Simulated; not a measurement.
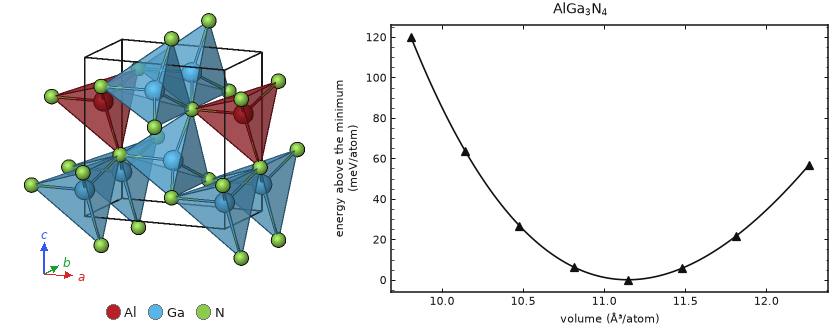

The picture above shows the energy above the minimum against volume for AlGa₃N₄, space group Pm (No. 6). The conventional cell is drawn beside the plot.

Structure:
```cif
data_structure
_symmetry_space_group_name_H-M 'P 1'
_symmetry_Int_Tables_number 1
_cell_length_a 5.1424
_cell_length_b 3.1650
_cell_length_c 5.4785
_cell_angle_alpha 90.000
_cell_angle_beta 90.036
_cell_angle_gamma 90.000
_cell_volume 89.17
loop_
_atom_site_label
_atom_site_type_symbol
_atom_site_fract_x
_atom_site_fract_y
_atom_site_fract_z
_atom_site_occupancy
Al1 Al 0.00060 0.50000 0.66736 1
Ga1 Ga 0.49912 0.50000 0.33492 1
Ga2 Ga 0.49903 0.00000 0.83156 1
Ga3 Ga 0.99986 0.00000 0.16618 1
N1 N 0.11967 0.50000 0.34010 1
N2 N 0.11765 0.00000 0.82638 1
N3 N 0.62044 0.00000 0.16622 1
N4 N 0.63123 0.50000 0.66730 1
```

Computed with an electronic-structure code: third-order Birch-Murnaghan fit to density functional energies at scaled volumes of the given relaxed cell, shape and atoms relaxed at each volume (as far as symmetry leaves them free); energies count from the fitted minimum; plane waves with PAW datasets, Γ-centred k mesh. Level: PBEsol, no spin polarisation.

| setting | value |
| --- | --- |
| wave cutoff | 420 eV |
| k mesh | 6×8×6 |
| occupations | Gaussian |
| smearing width | 0.02 eV |

From this curve and the settings, what does the calculation give for the pressure and gap on the k mesh at the same points?

The pressure falls from 32.12 GPa at volume 9.808 Å³/atom to −14.92 GPa at 12.260 Å³/atom, and changes sign near 11.15 Å³/atom. The gap on the k mesh stays open and runs from 3.241 eV at volume 9.808 Å³/atom to 1.713 eV at 12.260 Å³/atom.

| volume (Å³/atom) | pressure (GPa) | gap on the k mesh (eV) |
| --- | --- | --- |
| 9.808 | 32.12 | 3.241 |
| 10.143 | 22.09 | 3.009 |
| 10.477 | 13.54 | 2.786 |
| 10.811 | 6.23 | 2.569 |
| 11.146 | −0.01 | 2.359 |
| 11.480 | −5.34 | 2.156 |
| 11.814 | −9.88 | 1.962 |
| 12.260 | −14.92 | 1.713 |

Wall times with 8 atoms in the input, where recorded: PBEsol fixed-volume relaxation (7 runs), 16 to 23 s each on 2 threads of AMD EPYC 9R45 (Zen 5); PBEsol cell relaxation, 52 s on 2 threads of AMD EPYC 7R13 (Zen 3). Launch command: `dft run input.yaml --threads 2 --pin off --max-ram 5120MiB --backend cpu --events-out ev --progress --plain --runs-dir out`. This isn't a like-for-like benchmark. The hosts were shared, and the program was a development build.
